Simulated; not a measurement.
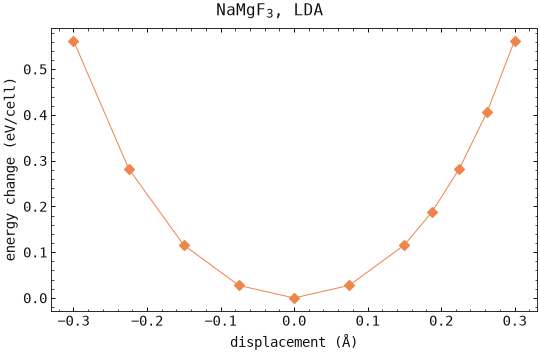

The plot gives the computed energy change against displacement for NaMgF₃, space group Pm-3m (No. 221).

Cell as given: a = 3.951 Å, b = 3.951 Å, c = 3.951 Å, α = 90.00°, β = 90.00°, γ = 90.00°; 5 atoms.

Computed with an electronic-structure code: all atoms of one element of a crystal moved along a line, all else fixed, by plane-wave density functional theory with PAW datasets, free energies less that of the undisturbed cell; scalar-relativistic. Level: LDA, no spin polarisation.

- wave cutoff: 420 eV
- k mesh: 6×6×6
- occupations: Gaussian
- smearing width: 0.05 eV
- k shift: (0, 0, 0) (mesh steps)
- start: as given
- moved element: Mg
- direction: (0, 0, −1) (Cartesian unit vector)

The points at displacement −0.225, −0.075, 0.15 and 0.3 follow from computed ones by symmetry.

Give the values behind the plot as a table.

```json
{"displacement (Å)": "-0.3000", "energy change (eV/cell)": "0.5623"}
{"displacement (Å)": "-0.2250", "energy change (eV/cell)": "0.2827"}
{"displacement (Å)": "-0.1500", "energy change (eV/cell)": "0.1155"}
{"displacement (Å)": "-0.0750", "energy change (eV/cell)": "0.0274"}
{"displacement (Å)": "0.0000", "energy change (eV/cell)": "0.0000"}
{"displacement (Å)": "0.0750", "energy change (eV/cell)": "0.0274"}
{"displacement (Å)": "0.1500", "energy change (eV/cell)": "0.1155"}
{"displacement (Å)": "0.1875", "energy change (eV/cell)": "0.1875"}
{"displacement (Å)": "0.2250", "energy change (eV/cell)": "0.2827"}
{"displacement (Å)": "0.2625", "energy change (eV/cell)": "0.4058"}
{"displacement (Å)": "0.3000", "energy change (eV/cell)": "0.5623"}
```

Limits of the calculation: reference crystal is not relaxed.

Time and hardware: 7 of the runs behind this (LDA single point; inputs of 5 atoms) took 3.3 to 9.8 s of wall time each (median 9.7 s), on one thread (processor not recorded). The program was a development build.
